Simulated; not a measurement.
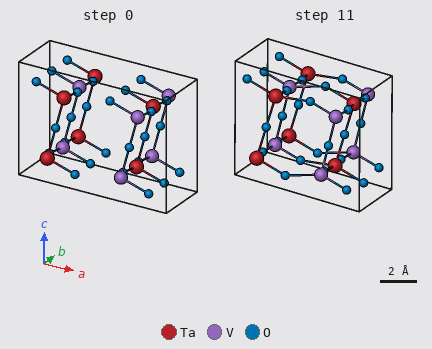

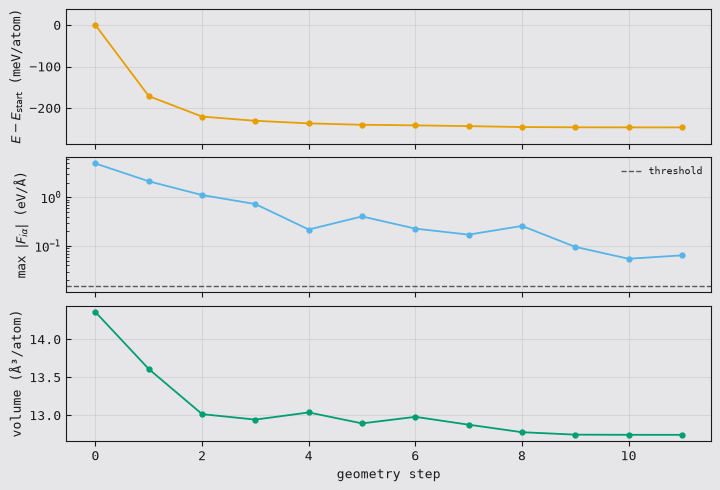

First and last geometry of a relaxation of a crystal of TaVO$_{5}$ (set up in C2/m), with the history of the run. A ball-and-stick model of the conventional cell (2 times the calculation's cell), seen slightly off an axis. Lengths and directions refer to the drawn axes.

Case: 2 of 4 Ta sites taken by V, cell and atoms relaxed.

All numbers below come from DFT PBEsol, scalar-relativistic, plane waves, PAW. Set-up: plane-wave cutoff 420 eV; k-point mesh 6 × 6 × 4; occupations gaussian; smearing width 0.02 eV; collinear spin; cell and atoms relaxed; force threshold 0.015 eV/Å; at most 60 steps.

**Did the run converge, and what did it change?**

The run was cut off at its time limit before the relaxation converged, so the last structure is only a point on the way. The largest moves relative to the cell, 0.20 Å, are those of O atoms. By element the largest moves are O 0.20 Å, Ta 0.14 Å, V 0.09 Å. The drawn cell changes as follows: a 8.887 → 7.561 Å (−14.9 %), b 7.077 → 7.369 Å (+4.1 %), c 6.536 → 6.590 Å (+0.8 %), β 102.0° → 103.6°; the volume changes by −11.2 %. Among the contacts that change: O–Ta 2.713 → 2.048 Å, O–V 2.713 → 2.119 Å, O–V 2.219 → 2.465 Å, O–Ta 1.802 → 1.948 Å. New near contacts form, among them: O–Ta (2.71 → 2.05 Å), O–V (2.71 → 2.12 Å). Bond angles that change, for instance: O–Ta–O 158.0° → 170.5°, V–O–Ta 158.0° → 165.4°, O–Ta–O 99.2° → 94.4°. The space group stays C2/m (No. 12). The energy falls by 246 meV per atom in 11 geometry steps. Largest force component: 5 eV/Å at the start, 0.065 eV/Å at the end. The pressure goes from 0.03 to −0.07 GPa. The program noted that the starting moments weren't kept. Cost: 26 min on 2 threads of Intel(R) Xeon(R) Processor @ 2.50GHz (Skylake/Cascade Lake), on a shared host, peak memory 1.2 GiB.
